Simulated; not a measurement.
**Al3Cu: elastic-constant calculation (part 2 of 2)**

Continued. System: Al3Cu (P4/mmm, 4 atoms in the cell). Method: DFT PBE, scalar-relativistic, plane waves, PAW, no spin polarisation; cutoff 420 eV, 16×16×6 k-mesh, Fermi–Dirac smearing of 0.15 eV. The structure derives from a Materials Project entry. It belongs to a series of runs on one base structure; here: elastic constants, atoms clamped.

Geometry of the input (Å; fractional positions):
```
2.8096  0.0000  0.0000
0.0000  2.8096  0.0000
0.0000  0.0000  7.6446
Al 0.0000  0.0000  0.5000
Al 0.5000  0.5000  0.2235
Al 0.5000  0.5000  0.7765
Cu 0.0000  0.0000  0.0000
```

### Output, continued
```
SCF iter   1: F=—  HF=-8238.099005 eV  |F-HF|=—  |Δ(HF+E_count)|=         —  Δρ=9.31e-5  dr2=1.22e-7  ethr=4.32e-10  ⟨swp⟩=2.0  Hψ=46509  notcnv=0  defer=8
SCF iter   2: F=—  HF=-8238.099252 eV  |F-HF|=—  |Δ(HF+E_count)|=   2.48e-4  Δρ=4.72e-5  dr2=3.30e-8  ethr=4.32e-10  ⟨swp⟩=2.0  Hψ=13488  notcnv=0  defer=8
SCF iter   3: F=—  HF=-8238.099255 eV  |F-HF|=—  |Δ(HF+E_count)|=   2.91e-6  Δρ=1.37e-6  dr2=5.92e-10  ethr=1.18e-10  ⟨swp⟩=1.0  Hψ=8530  notcnv=0  defer=8
SCF iter   4: F=—  HF=-8238.099255 eV  |F-HF|=—  |Δ(HF+E_count)|=  6.64e-10  Δρ=8.20e-7  dr2=2.08e-10  ethr=2.11e-12  ⟨swp⟩=2.2  Hψ=13003  notcnv=0  defer=8
SCF iter   5: F=—  HF=-8238.099255 eV  |F-HF|=—  |Δ(HF+E_count)|=  1.44e-10  Δρ=2.40e-7  dr2=2.59e-11  ethr=7.43e-13 (applied; sched 1.00e-12)  ⟨swp⟩=2.1  Hψ=12024  notcnv=0  defer=9
SCF iter   6: F=—  HF=-8238.099255 eV  |F-HF|=—  |Δ(HF+E_count)|=  5.46e-12  Δρ=9.95e-8  dr2=4.47e-12  ethr=9.25e-14 (applied; sched 1.00e-12)  ⟨swp⟩=2.6  Hψ=12331  notcnv=0  defer=14
SCF iter   7: F=—  HF=-8238.099255 eV  |F-HF|=—  |Δ(HF+E_count)|=  1.82e-12  Δρ=2.88e-8  dr2=5.03e-13  ethr=1.60e-14 (applied; sched 1.00e-12)  ⟨swp⟩=1.0  Hψ=8539  notcnv=0  defer=20
SCF iter   8: F=-8238.099255 eV  HF=-8238.099255 eV  |F-HF|=1.82e-12  |Δ(HF+E_count)|=    0.00e0  Δρ=3.96e-9  dr2=1.34e-14  ethr=1.00e-12  ⟨swp⟩=4.0  Hψ=26240  notcnv=0
SCF 7 converged in 8 iterations: F = -8238.099255 eV  dr2 = 1.34e-14
k-points: 292 of 1536
iter 1 solved again at ethr=3.10e-8 eV; its pass at ethr=3.10e-3 eV (dr2=8.69e-6 eV) is discarded
SCF iter   1: F=—  HF=-8238.099071 eV  |F-HF|=—  |Δ(HF+E_count)|=         —  Δρ=1.30e-4  dr2=2.23e-6  ethr=3.10e-8  ⟨swp⟩=2.3  Hψ=30806  notcnv=0  defer=6
preconditioner: auto → Kerker (q_TF=auto, 2.401 Å⁻¹)  [metal: Δε(μ)=0.003 eV  Ē_g=7.639 eV  σ=0.150 eV  W_gap=0.01  n_scr=16 (ndim 8)  ℏωp=21.4 eV  f_vac=0.000  D(μ)=1.46/eV (n_scr^D=4)]
SCF iter   2: F=—  HF=-8238.099313 eV  |F-HF|=—  |Δ(HF+E_count)|=   2.42e-4  Δρ=6.65e-5  dr2=6.84e-7  ethr=7.97e-9  ⟨swp⟩=2.5  Hψ=8704  notcnv=0  defer=6
SCF iter   3: F=—  HF=-8238.099314 eV  |F-HF|=—  |Δ(HF+E_count)|=   1.37e-6  Δρ=6.43e-6  dr2=1.76e-8  ethr=2.44e-9  ⟨swp⟩=2.7  Hψ=9418  notcnv=0  defer=6
SCF iter   4: F=—  HF=-8238.099314 eV  |F-HF|=—  |Δ(HF+E_count)|=   7.08e-9  Δρ=1.91e-6  dr2=1.27e-9  ethr=6.28e-11  ⟨swp⟩=2.2  Hψ=8397  notcnv=0  defer=6
SCF iter   5: F=—  HF=-8238.099314 eV  |F-HF|=—  |Δ(HF+E_count)|=  4.18e-11  Δρ=1.27e-6  dr2=7.17e-10  ethr=4.52e-12  ⟨swp⟩=2.0  Hψ=9230  notcnv=0  defer=6
SCF iter   6: F=—  HF=-8238.099314 eV  |F-HF|=—  |Δ(HF+E_count)|=  1.15e-10  Δρ=5.35e-7  dr2=1.38e-10  ethr=2.56e-12  ⟨swp⟩=2.0  Hψ=7125  notcnv=0  defer=6
SCF iter   7: F=—  HF=-8238.099314 eV  |F-HF|=—  |Δ(HF+E_count)|=  1.82e-11  Δρ=1.44e-7  dr2=1.05e-11  ethr=4.91e-13 (applied; sched 1.00e-12)  ⟨swp⟩=2.5  Hψ=7339  notcnv=0  defer=6
SCF iter   8: F=—  HF=-8238.099314 eV  |F-HF|=—  |Δ(HF+E_count)|=  3.64e-12  Δρ=1.59e-8  dr2=1.51e-13  ethr=3.74e-14 (applied; sched 1.00e-12)  ⟨swp⟩=2.2  Hψ=7271  notcnv=0  defer=16
SCF iter   9: F=-8238.099314 eV  HF=-8238.099314 eV  |F-HF|=3.64e-12  |Δ(HF+E_count)|=    0.00e0  Δρ=1.46e-9  dr2=1.37e-15  ethr=1.00e-12  ⟨swp⟩=3.9  Hψ=15649  notcnv=0
SCF 8 converged in 9 iterations: F = -8238.099314 eV  dr2 = 1.37e-15
iter 1 solved again at ethr=1.92e-9 eV; its pass at ethr=3.10e-3 eV (dr2=5.37e-7 eV) is discarded
SCF iter   1: F=—  HF=-8238.099066 eV  |F-HF|=—  |Δ(HF+E_count)|=         —  Δρ=8.44e-5  dr2=5.42e-7  ethr=1.92e-9  ⟨swp⟩=1.9  Hψ=28412  notcnv=0  defer=2
SCF iter   2: F=—  HF=-8238.099312 eV  |F-HF|=—  |Δ(HF+E_count)|=   2.46e-4  Δρ=4.28e-5  dr2=2.42e-7  ethr=1.92e-9  ⟨swp⟩=2.0  Hψ=8359  notcnv=0  defer=2
SCF iter   3: F=—  HF=-8238.099314 eV  |F-HF|=—  |Δ(HF+E_count)|=   2.36e-6  Δρ=6.12e-6  dr2=1.74e-8  ethr=8.65e-10  ⟨swp⟩=1.4  Hψ=5754  notcnv=0  defer=2
SCF iter   4: F=—  HF=-8238.099314 eV  |F-HF|=—  |Δ(HF+E_count)|=   3.63e-9  Δρ=4.95e-6  dr2=2.16e-9  ethr=6.21e-11  ⟨swp⟩=2.1  Hψ=7730  notcnv=0  defer=2
SCF iter   5: F=—  HF=-8238.099314 eV  |F-HF|=—  |Δ(HF+E_count)|=   2.41e-8  Δρ=1.19e-6  dr2=1.96e-10  ethr=7.73e-12  ⟨swp⟩=2.1  Hψ=7273  notcnv=0  defer=2
SCF iter   6: F=—  HF=-8238.099314 eV  |F-HF|=—  |Δ(HF+E_count)|=   1.67e-9  Δρ=1.93e-7  dr2=1.07e-11  ethr=7.01e-13 (applied; sched 1.00e-12)  ⟨swp⟩=1.5  Hψ=5806  notcnv=0  defer=4
SCF iter   7: F=—  HF=-8238.099314 eV  |F-HF|=—  |Δ(HF+E_count)|=  3.46e-11  Δρ=3.25e-8  dr2=6.04e-13  ethr=3.82e-14 (applied; sched 1.00e-12)  ⟨swp⟩=2.2  Hψ=7597  notcnv=0  defer=16
SCF iter   8: F=-8238.099314 eV  HF=-8238.099314 eV  |F-HF|=1.82e-12  |Δ(HF+E_count)|=  3.64e-12  Δρ=4.51e-9  dr2=1.23e-14  ethr=1.00e-12  ⟨swp⟩=3.9  Hψ=17015  notcnv=0
SCF 9 converged in 8 iterations: F = -8238.099314 eV  dr2 = 1.23e-14
SCF converged after 11 iterations
Free energy (F): -8238.099484 eV
Harris-Foulkes:  -8238.099484 eV  (|F-HF|=1.82e-12)
Internal energy: -8237.993799 eV  (E = F + TS)
E sigma→0 (E₀):  -8238.046642 eV
Entropy (-TS):   -0.105685 eV (-26.421 meV/atom)
Fermi energy:    9.928901 eV
--- Per-component energies (eV) ---
  E_band       = -457.263410
  E_kinetic    = 368.774632
  E_local      = -7539.313219  (includes V_loc(G=0)·N_el)
  E_nonlocal   = 417.570603
  E_hartree    = 3478.838971
  E_xc         = -209.486223
  E_vxc        = -203.435405  (∫ρ·V_xc dr)
  E_paw        = -3062.533340  (= ΣΔE_a)
  E_vpaw       = -458.538239  (= ΣTr[D̂ρ^β])
  E_aug_tail   = 0.000286  (compensation charges beyond the density's cutoff)
  E_ewald      = -1691.845509
  E_smearing   = -0.105685  (= −TS)
  E_closure    = 0.000000  (closes the sum)
  Σ components = -8238.099484   (vs F -8238.099484, Δ=0.00e0)
--- Forces (eV/Å), atoms counted from 1 ---
  atom   1  Al    -0.00000000    -0.00000000     0.00000000
  atom   2  Al    -0.00000000     0.00000000     0.00017963
  atom   3  Al    -0.00000000     0.00000000    -0.00017963
  atom   4  Cu    -0.00000000     0.00000000     0.00000000
  max |Σ_I F_I| component: 4.34e-19 eV/Å
--- Stress (GPa, compression-positive) ---
        0.004461       0.000000       0.000000
        0.000000       0.004461       0.000000
        0.000000       0.000000      -0.003968
  P = ⅓ Tr σ = 0.0017 GPa (0.017 kbar)
--- Band table (eV; the first three rows and the last of 180) ---
  k-point 0: bands = ["-103.5862", "-60.9899", "-60.9172", "-60.9172", "-1.0889", "1.2730", "1.6070", "5.6028", "5.6772", "6.4510", "6.4510", "6.8248", "8.2022", "10.4695", "16.1827", "16.3685", "16.3685", "17.7321", "18.6807"]
  k-point 1: bands = ["-103.5862", "-60.9899", "-60.9172", "-60.9172", "-1.0181", "0.6650", "2.3349", "5.5944", "5.6028", "6.4510", "6.4510", "6.8248", "7.5684", "11.3013", "16.1814", "16.4361", "16.4361", "17.7076", "18.0579"]
  k-point 2: bands = ["-103.5862", "-60.9899", "-60.9172", "-60.9172", "-0.8069", "0.0463", "3.3014", "5.2008", "5.6029", "6.4510", "6.4510", "6.7797", "6.8248", "12.8135", "16.1788", "16.6364", "16.6364", "16.8105", "17.4676"]
  k-point 179: bands = ["-103.5840", "-60.9870", "-60.9334", "-60.9334", "4.7587", "5.4294", "5.4294", "6.2343", "7.1861", "8.1674", "8.1674", "8.2857", "8.2857", "9.3470", "9.3655", "10.5673", "11.3946", "13.2136", "13.2136"]
--- Elastic constants: 4 strain directions × 2 members + reference (group order 16) ---
  dense FFT box of the reference and of every strained cell: 20×20×54
  strains applied: 11, 33, 23, 12; error gains: componentwise 1.00 (the most a stress slope's error grows in a printed constant), spectral 1.41 (1 for all six strains in a standard setting)
  C = ∂σ_k/∂η_j (tension-positive GPa; Voigt order 11 22 33 23 13 12):
       134.887     93.386     58.354      0.000      0.000     -0.000
        93.386    134.887     58.354      0.000      0.000     -0.000
        58.281     58.281    167.271      0.000      0.000     -0.000
         0.000      0.000      0.000     47.477      0.000      0.000
         0.000      0.000      0.000      0.000     47.477      0.000
        -0.000      0.000      0.000      0.000      0.000     35.211
  reference stress σ⁰ (GPa):     -0.004     -0.004      0.004     -0.000     -0.000     -0.000
  C* (energy form; C + prestress term) asymmetry max|C*_kj − C*_jk| = 6.544e-2 GPa — a small one proves nothing (zero by symmetry where the batch's group is 432, −43m or m−3m); a large one is finite-difference/SCF noise where every solve meets its electron count
  moduli (Voigt/Reuss/Hill, GPa): K = 95.23/95.23/95.23   G = 41.17/36.52/38.84   E = 102.58   ν = 0.320
  mechanically stable: yes (min eigenvalue of sym C = 35.21 GPa)
  strain η (Voigt 11):  stress-route row diagonal C_11 = 134.89 GPa, energy-path curvature d²(F+E_count+ΔE)/dδ²/Ω₀ = 134.78 GPa
         δ    σ_11 (GPa)             F (eV)   n_scf  n_hpsi   n_pw
    -5.000e-3      -0.6939       -8238.0988288      10  122668   1205
     5.000e-3       0.6550       -8238.0988652       9  113642   1213
  strain η (Voigt 33):  stress-route row diagonal C_33 = 167.27 GPa, energy-path curvature d²(F+E_count+ΔE)/dδ²/Ω₀ = 167.28 GPa
         δ    σ_33 (GPa)             F (eV)   n_scf  n_hpsi   n_pw
    -5.000e-3      -0.8391       -8238.0986994      10   69643   1205
     5.000e-3       0.8336       -8238.0986833       8   59335   1211
  strain η (Voigt 23):  stress-route row diagonal C_44 = 47.48 GPa, energy-path curvature d²(F+E_count+ΔE)/dδ²/Ω₀ = 47.48 GPa
         δ    σ_23 (GPa)             F (eV)   n_scf  n_hpsi   n_pw
    -5.000e-3      -0.2374       -8238.0992554       8  158162   1209
     5.000e-3       0.2374       -8238.0992554       8  149114   1209
  strain η (Voigt 12):  stress-route row diagonal C_66 = 35.21 GPa, energy-path curvature d²(F+E_count+ΔE)/dδ²/Ω₀ = 35.17 GPa
         δ    σ_12 (GPa)             F (eV)   n_scf  n_hpsi   n_pw
    -5.000e-3      -0.1761       -8238.0993144       9  109457   1207
     5.000e-3       0.1761       -8238.0993144       8   93458   1207
```

### File elastic.tsv
```
# convention: tension-positive GPa; Voigt order 11 22 33 23 13 12; engineering shear strains; stresses and constants hold the Pulay correction, whose part of sigma0, of c and of each member's stress the lines and columns named pulay_correction_..._gpa give (of c_energy it is that of c and, on the columns of strains 1 to 3, that of sigma0; of a layer's constants it is that of c in the plane, times a tenth of its plane spacing in ang); where a line pulay_correction_withheld stands none holds it
# sigma0_gpa = -4.4612609117e-3 -4.4612609117e-3 3.9680051606e-3 -0.0000000000e0 -0.0000000000e0 -0.0000000000e0
# pulay_correction_sigma0_gpa = -7.3722347941e-2 -7.3722347941e-2 -6.9264872284e-2 -0.0000000000e0 -0.0000000000e0 -0.0000000000e0
# c_energy_asymmetry_gpa = 6.5438464866e-2
# group_order = 16
# error_gain_componentwise = 1.0000000000e0	error_gain_spectral = 1.4142135624e0
# k_voigt_gpa = 9.5231884689e1	k_reuss_gpa = 9.5227028308e1	k_hill_gpa = 9.5229456499e1
# g_voigt_gpa = 4.1167730849e1	g_reuss_gpa = 3.6516064174e1	g_hill_gpa = 3.8841897512e1
# youngs_gpa = 1.0257913819e2	poisson = 3.2047022361e-1
# min_eigenvalue_gpa = 3.5210601452e1	stable = true
# k	c_k1_gpa	c_k2_gpa	c_k3_gpa	c_k4_gpa	c_k5_gpa	c_k6_gpa	c_energy_k1_gpa	c_energy_k2_gpa	c_energy_k3_gpa	c_energy_k4_gpa	c_energy_k5_gpa	c_energy_k6_gpa	pulay_correction_c_k1_gpa	pulay_correction_c_k2_gpa	pulay_correction_c_k3_gpa	pulay_correction_c_k4_gpa	pulay_correction_c_k5_gpa	pulay_correction_c_k6_gpa
1	1.3488676684e2	9.3385873935e1	5.8354485550e1	0.0000000000e0	0.0000000000e0	-2.5579085323e-30	1.3488230558e2	9.3381412674e1	5.8350024289e1	0.0000000000e0	0.0000000000e0	-2.5579085323e-30	1.4943734674e-1	8.0197339126e-2	1.1347101176e-1	0.0000000000e0	0.0000000000e0	-2.4037415410e-33
2	9.3385873935e1	1.3488676684e2	5.8354485550e1	0.0000000000e0	0.0000000000e0	-3.0694465314e-30	9.3381412674e1	1.3488230558e2	5.8350024289e1	0.0000000000e0	0.0000000000e0	-3.0694465314e-30	8.0197339126e-2	1.4943734674e-1	1.1347101176e-1	0.0000000000e0	0.0000000000e0	-3.2571905267e-33
3	5.8280617819e1	5.8280617819e1	1.6727147392e2	0.0000000000e0	0.0000000000e0	-1.4367281540e-30	5.8284585824e1	5.8284585824e1	1.6727544192e2	0.0000000000e0	0.0000000000e0	-1.4367281540e-30	1.3157378675e-1	1.3157378675e-1	2.3914314403e-1	0.0000000000e0	0.0000000000e0	-3.2435442661e-33
4	0.0000000000e0	0.0000000000e0	0.0000000000e0	4.7476688016e1	1.9076490809e-31	0.0000000000e0	0.0000000000e0	0.0000000000e0	0.0000000000e0	4.7476688016e1	1.9076490809e-31	0.0000000000e0	0.0000000000e0	0.0000000000e0	0.0000000000e0	5.8792453866e-2	1.1098589323e-33	0.0000000000e0
5	0.0000000000e0	0.0000000000e0	0.0000000000e0	1.9076490809e-31	4.7476688016e1	0.0000000000e0	0.0000000000e0	0.0000000000e0	0.0000000000e0	1.9076490809e-31	4.7476688016e1	0.0000000000e0	0.0000000000e0	0.0000000000e0	0.0000000000e0	1.1098589323e-33	5.8792453866e-2	0.0000000000e0
6	-3.9573718243e-32	6.7013975049e-31	3.9443045261e-31	0.0000000000e0	0.0000000000e0	3.5210601452e1	-3.9573718243e-32	6.7013975049e-31	3.9443045261e-31	0.0000000000e0	0.0000000000e0	3.5210601452e1	1.9270823535e-34	5.7812470605e-34	-7.7037197775e-34	0.0000000000e0	0.0000000000e0	-1.5634349454e-2
```

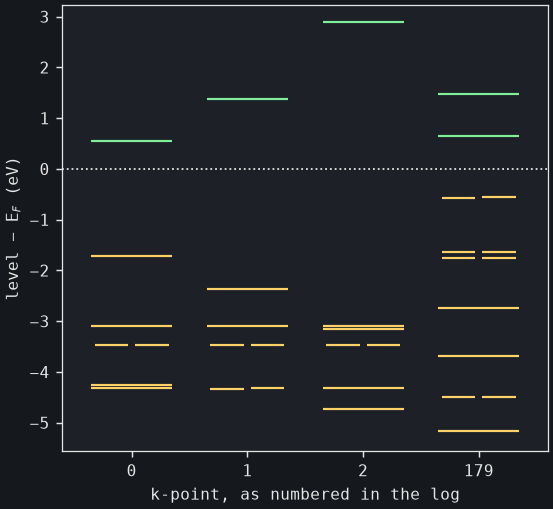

Figure 1. Kohn–Sham levels near the Fermi level (dotted) at the few k-points that the log prints; levels within 0.02 eV of each other stand side by side. The system is metallic on the full mesh.

The PBE elastic-constant run behind this (4 atoms in its input) took 2.1 min of wall time on one thread of AMD EPYC 7R43 (Zen 3), with a peak memory of 0.74 GiB. Command: `dft run input.yaml --threads 1 --pin off --max-ram 3072MiB --backend cpu --events-out ev --progress --plain --runs-dir out`. The host was shared, and the program was a development build.
